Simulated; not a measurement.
System: ZrO2.

Space group P4_2/mnm; the calculation finds a residual pressure of about 3 GPa at this fixed cell. This isn't the usual form at ambient conditions. The cell comes from a database of computed structures, not from a measurement.

The calculation's input:

```
crystal:
  lattice:
    - [4.8677074977, 0.0, 0.0]
    - [0.0, 4.8677074977, 0.0]
    - [0.0, 0.0, 3.2587998175]
  atoms:
    - { symbol: Zr, position: [0.0, 0.0, 0.0] }
    - { symbol: Zr, position: [0.5, 0.5, 0.5] }
    - { symbol: O, position: [0.69440267, 0.30559733, 0.0] }
    - { symbol: O, position: [0.19440267, 0.19440267, 0.5] }
    - { symbol: O, position: [0.80559733, 0.80559733, 0.5] }
    - { symbol: O, position: [0.30559733, 0.69440267, 0.0] }
basis:
  ecutwfc: 420
  fft_grid_basis: typed
kpoints:
  mp_grid: { grid: [6, 6, 10] }
hamiltonian:
  xc: pbe
  pseudopotentials: { kind: paw }
scf:
  occupations: { method: gaussian, width: 0.05 }
output:
  forces: true
  stress: true
  eigenvalues: true
  bader: true
  write_density: true
  volumetric_format: npy
  elf: true
```

Run with:

```sh
dft run input.yaml --threads 1 --pin off --max-ram 3072MiB --backend cpu --events-out ev --progress --plain --runs-dir out
```

The picture shows the conventional cell (a = 4.87 Å, b = 4.87 Å, c = 3.26 Å, α = 90.00°, β = 90.00°, γ = 90.00°).

The calculation used an electronic-structure code, DFT PBE, scalar-relativistic, plane waves, PAW.

Question: How does the converged density differ from a superposition of free atoms?

Answer: O–Zr (2.10 Å): Δρ is +0.06 e/Å³ at the midpoint (close to a masked core, so read it with care). Zr–Zr (3.26 Å): Δρ is −0.015 e/Å³ at the midpoint. Over the whole cell, outside the masked cores, the largest gain lies at the edge of the masked core of O, and the largest loss lies at the edge of the masked core of Zr. In all about 0.33 e an atom is rearranged against the free atoms. Bader charges: Zr +2.62 and O −1.31 e.

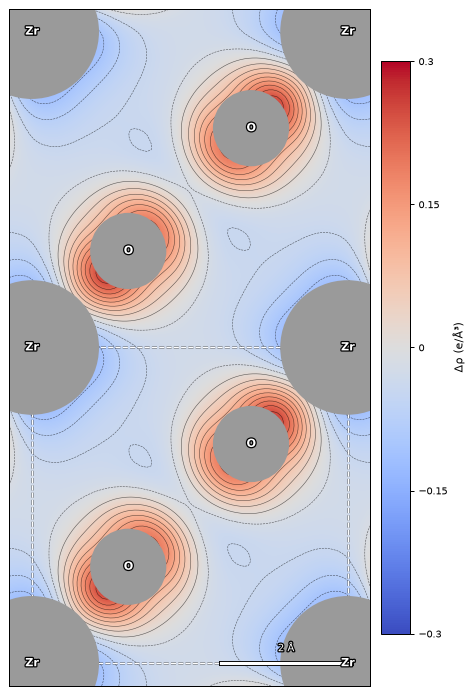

Computed deformation density: a map on the (001) plane of the conventional cell, with grey discs over the atomic cores.

Cores are masked to 1.0 Å (Zr) and 0.6 Å (O).

In a PAW calculation such maps are meaningful between the atoms, not at the nuclei.

Run time: the run behind this (6 atoms in its input) took 81 s on one thread of Arm Neoverse N1, with a peak memory of 0.39 GiB. The host was shared, so the time is rough. The program was a development build.
